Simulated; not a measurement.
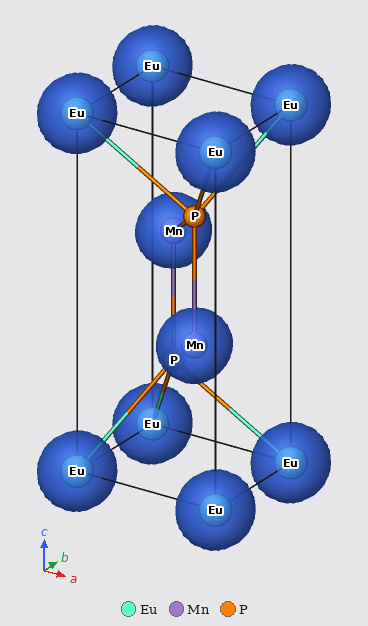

*EuMn2P2. Isosurface of the magnetisation density (up minus down) at +0.5 e/Å³ (blue), seen slightly off an axis. Sticks mark near contacts.*

Space group P-3m1; not relaxed (largest force 0.6 eV/Å); computed pressure about −10 GPa in this cell; the SCF solution may not be the lowest one; no Hubbard U on the f states and no spin–orbit coupling; the program warned that another magnetic order may lie lower; spin-polarised.

Level of theory: Kohn-Sham DFT of a periodic cell, PBEsol, built-in PAW.

In a PAW calculation such maps are meaningful between the atoms, not at the nuclei.

Which atoms carry the moments, and with what signs?

Answer. The spin density sits on Eu: +6.7 μB; Mn: +3.8 μB (×2) in one cell of 5 atoms: parallel moments (a ferromagnetic arrangement) in this solution. The cell of the calculation (5 atoms) carries 15.4 μB of net spin moment.

Cost: a run of the PBEsol single point behind this (5 atoms in its input) took 27 s of wall time on one thread of Intel Xeon at 2.3 GHz, with a peak memory of 0.58 GiB. The host was shared with other jobs. The program was a development build.
